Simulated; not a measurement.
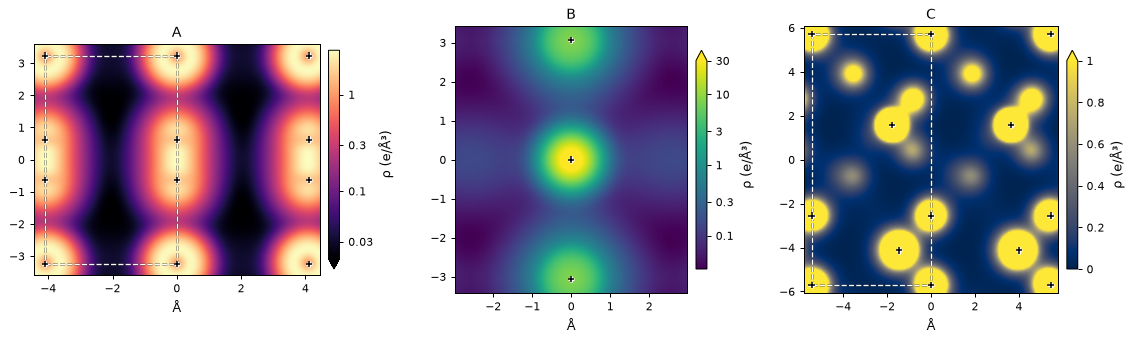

The valence pseudo-density of 3 systems, each on a plane through atoms (crosses mark nuclei in the plane).

Theory: DFT, r2SCAN, plane waves, PAW.

System 1: SrC$_{2}$, the (100) plane of the conventional cell. Space group I4/mmm; a cell that goes back to a database of computed crystals (as listed there, or changed since), not necessarily the ambient phase; started from the database structure prototype, which need not be the ambient phase; changed on purpose from its base cell (uniaxial z strain -4.9%); computed pressure about 5 GPa in this cell.

```
CELL_PARAMETERS angstrom
4.10095 0.00000 0.00000
0.00000 4.10095 0.00000
0.00000 0.00000 6.47374
ATOMIC_POSITIONS crystal
Sr 0.00000 0.00000 0.00000
Sr 0.50000 0.50000 0.50000
C 0.00000 0.00000 0.40380
C 0.50000 0.50000 0.90380
C 0.00000 0.00000 0.59620
C 0.50000 0.50000 0.09620
```

System 2: VBiO$_{4}$, the (101) plane of the conventional cell. Space group C2; a cell that goes back to a database of computed crystals (as listed there, or changed since), not necessarily the ambient phase; started from the database structure prototype, which need not be the ambient phase; changed on purpose from its base cell (biaxial xy strain -0.9%); computed without spin polarisation.

```
V Bi O
1.0
     6.03920    4.72194    0.00617
     3.34894   -4.28317    0.00001
    -2.28582   -1.78725   -4.37297
V Bi O
2 2 8
Direct
  0.00000 0.36149 0.50000
  0.50000 0.86149 0.50000
  0.00000 0.92489 0.00000
  0.50000 0.42489 0.00000
  0.12351 0.19084 0.83679
  0.62351 0.69084 0.83679
  0.30632 0.04097 0.45846
  0.80632 0.54097 0.45846
  0.19368 0.54097 0.54154
  0.69368 0.04097 0.54154
  0.37649 0.69084 0.16321
  0.87649 0.19084 0.16321
```

System 3: LuBi, the (100) plane of the conventional cell. Space group P6₃/mmc; started from the wurtzite prototype, which need not be the ambient phase.

```
CELL_PARAMETERS angstrom
5.25619 0.00000 0.00000
-2.62810 4.55200 0.00000
0.00000 0.00000 6.13987
ATOMIC_POSITIONS crystal
Lu 0.33333 0.66667 0.75000
Lu 0.66667 0.33333 0.25000
Bi 0.33333 0.66667 0.25000
Bi 0.66667 0.33333 0.75000
```

**Which map belongs to which system?**

Panel A is system 1, SrC$_{2}$: the plane holds Sr and C. C–C (1.25 Å): ρ is about 2.9 e/Å³ halfway. Panel B is system 3, LuBi: the plane holds Lu and Bi. Panel C is system 2, VBiO$_{4}$: the plane holds V, Bi and O. Bi–O (2.15 Å): ρ at the midpoint is about 0.64 e/Å³.

Run times: 3 timed runs behind this (r2SCAN single point; inputs of 3 to 6 atoms) needed 2.9 to 15 s of wall time each, on 2 to 4 threads of Arm Neoverse V1. Launch command of the longest: `dft run input.yaml --threads 4 --pin off --max-ram 4608MiB --backend cpu --events-out ev --progress --plain --runs-dir out`. The hosts were shared with other jobs. The program was a development build.
